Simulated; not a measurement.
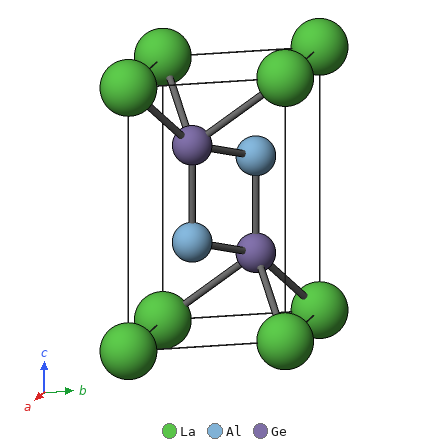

System: LaAl₂Ge₂, space group P-3m1 (No. 164). The picture shows the conventional cell.

Structure:
```yaml
crystal:
  lattice:
    - [4.32242, 0.00000, 0.00000]
    - [-2.16121, 3.74332, 0.00000]
    - [0.00000, 0.00000, 7.04149]
  atoms:
    - { symbol: La, position: [0.00000, 0.00000, 0.00000] }
    - { symbol: Al, position: [0.33333, 0.66667, 0.63820] }
    - { symbol: Al, position: [0.66667, 0.33333, 0.36180] }
    - { symbol: Ge, position: [0.33333, 0.66667, 0.27007] }
    - { symbol: Ge, position: [0.66667, 0.33333, 0.72993] }
```

One of the inputs:
```
crystal:
  lattice:
    - [4.3510433438, 0.0, 0.0]
    - [-2.1755216719, 3.7681140687, 0.0]
    - [0.0, 0.0, 7.0881209681]
  atoms:
    - { symbol: La, position: [0.0, 0.0, 0.0] }
    - { symbol: Al, position: [0.3333333333, 0.6666666667, 0.6382024209] }
    - { symbol: Al, position: [0.6666666667, 0.3333333333, 0.3617975791] }
    - { symbol: Ge, position: [0.3333333333, 0.6666666667, 0.2700736064] }
    - { symbol: Ge, position: [0.6666666667, 0.3333333333, 0.7299263936] }
basis:
  ecutwfc: 420
  ecutrho_ratio: 4
kpoints:
  mp_grid: { grid: [8, 8, 4] }
hamiltonian:
  xc: pbe
scf:
  occupations: { method: gaussian, width: 0.05 }
output:
  forces: true
  stress: true
  eigenvalues: true
relax:
  f_tol: 0.01
  max_steps: 40
  cell: { stress_tol: 0.1, fix: [volume] }
```

Launched with:
```bash
dft run input.yaml --threads 4 --pin off --max-ram 8192MiB --backend cpu --events-out ev --progress --plain --runs-dir out
```

Computed with an electronic-structure code: plane-wave density functional theory, PAW datasets, Gaussian smearing 0.05 eV: equation of state, the given cell scaled in volume with shape and atoms relaxed at each volume (as far as symmetry leaves them free); third-order Birch-Murnaghan fit. Level: PBE, no spin polarisation.

- PAW set: soft_2
- wave cutoff: 420 eV
- k mesh: 8×8×4

V(given) is 22.79 Å³/atom.

What does the calculation give for the energy above the given cell and pressure against V/V(given)? The V/V(given) takes the values 0.945, 0.960, 0.980, 1.000, 1.020, 1.040, 1.070, 1.100.

A third-order Birch–Murnaghan fit gives V0 = 22.77 Å³/atom, B0 = 67.6 GPa and B′ = 5.1. The energy above the given cell is 15.97 meV/atom at V/V(given) 0.945 and 39.99 meV/atom at 1.100; the lowest computed point is at V/V(given) 1.000 (0.00 meV/atom), in a single well. The pressure falls from 4.317 GPa at V/V(given) 0.945 to −5.071 GPa at 1.100, and changes sign near 1.000. The solid is metallic at every point.

```json
{"V/V(given)": "0.945", "energy above the given cell (meV/atom)": "15.97", "pressure (GPa)": "4.317"}
{"V/V(given)": "0.960", "energy above the given cell (meV/atom)": "8.21", "pressure (GPa)": "3.004"}
{"V/V(given)": "0.980", "energy above the given cell (meV/atom)": "1.97", "pressure (GPa)": "1.415"}
{"V/V(given)": "1.000", "energy above the given cell (meV/atom)": "0.00", "pressure (GPa)": "-0.011"}
{"V/V(given)": "1.020", "energy above the given cell (meV/atom)": "1.90", "pressure (GPa)": "-1.292"}
{"V/V(given)": "1.040", "energy above the given cell (meV/atom)": "7.26", "pressure (GPa)": "-2.440"}
{"V/V(given)": "1.070", "energy above the given cell (meV/atom)": "20.99", "pressure (GPa)": "-3.897"}
{"V/V(given)": "1.100", "energy above the given cell (meV/atom)": "39.99", "pressure (GPa)": "-5.071"}
```

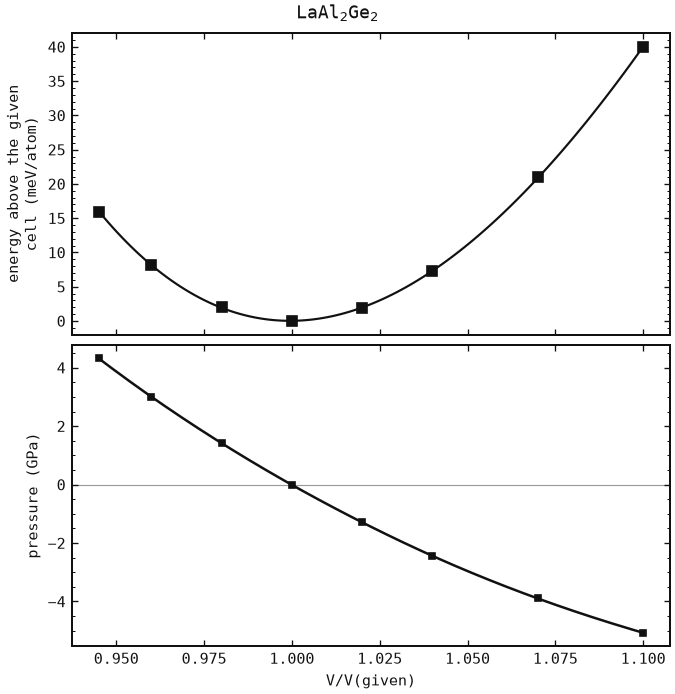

Wall time of the runs with 5 atoms in the input, where recorded: PBE fixed-volume relaxation (7 runs), 30 to 44 s each; PBE single point, 72 s. They ran on 4 threads of Intel Xeon at 2.5 GHz (Skylake/Cascade Lake). This isn't a like-for-like benchmark. The hosts were shared, so the times are rough. The program was a development build.
